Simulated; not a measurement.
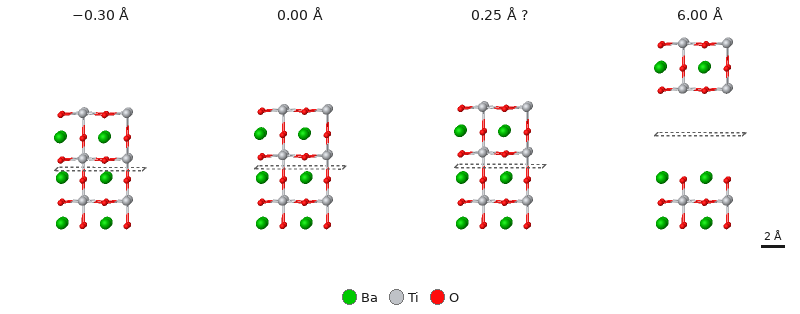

A scan of solid BaTiO$_{3}$ (Amm2): the crystal is pulled apart rigidly along the normal of the (0 1 1) plane of the conventional cell, at a cut between a plane of Ba/O below and one of O/Ti above, 1.95 Å apart. One cut stands in each cell, which starts 12.3 Å high; nothing is relaxed, and the dashed outline marks the cut. Style: ball-and-stick. Shown: the layers on both sides of the cut, from the side, nearly along the cut plane.

Theory: DFT PBE, scalar-relativistic, plane waves, PAW. (plane-wave cutoff 420 eV; k-point mesh 7 × 7 × 3; occupations gaussian; smearing width 0.05 eV; no spin polarisation). Energies (free energies at the smearing named) are counted from the relaxed crystal.

```json
{"opening (Å)": "−0.30", "ΔE per area (J/m²)": "0.386"}
{"opening (Å)": "0.00", "ΔE per area (J/m²)": "0.000"}
{"opening (Å)": "0.25", "ΔE per area (J/m²)": "?"}
{"opening (Å)": "0.50", "ΔE per area (J/m²)": "0.381"}
{"opening (Å)": "1.00", "ΔE per area (J/m²)": "0.903"}
{"opening (Å)": "1.50", "ΔE per area (J/m²)": "1.305"}
{"opening (Å)": "2.00", "ΔE per area (J/m²)": "1.594"}
{"opening (Å)": "3.00", "ΔE per area (J/m²)": "1.950"}
{"opening (Å)": "6.00", "ΔE per area (J/m²)": "2.312"}
```

> One row is withheld. What is its energy?

A straight line between the two neighbours gives 0.191 J/m². A cubic through the four nearest rows (−0.30, 0.00, 0.50, 1.00) gives, with Lagrange weights, (−0.1502)(0.386) + (0.6875)(0.000) + (0.5156)(0.381) + (−0.0529)(0.903) = 0.091 J/m². The calculation gives 0.128 J/m², so the cubic is 0.037 J/m² too low and the straight line 0.063 J/m² too high, as the curve bends upwards here.

The whole profile:

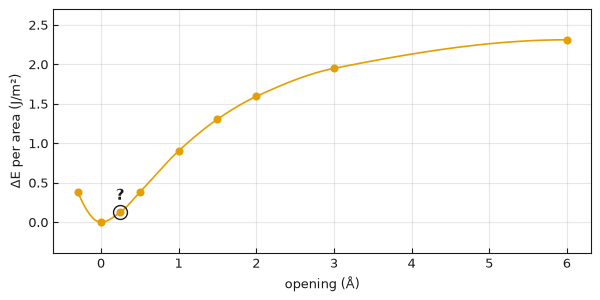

Time and hardware: 9 of the runs behind this (PBE single point; inputs of 15 atoms) needed 55 s to 2.3 min of wall time each (median 77 s), on 2 threads of Intel Xeon at 2.5 GHz (Skylake/Cascade Lake). Launch command: `dft run input.yaml --threads 2 --pin off --max-ram 5120MiB --backend cpu --events-out ev --progress --plain --runs-dir out`. The hosts were shared, so the times are rough. The program was a development build.
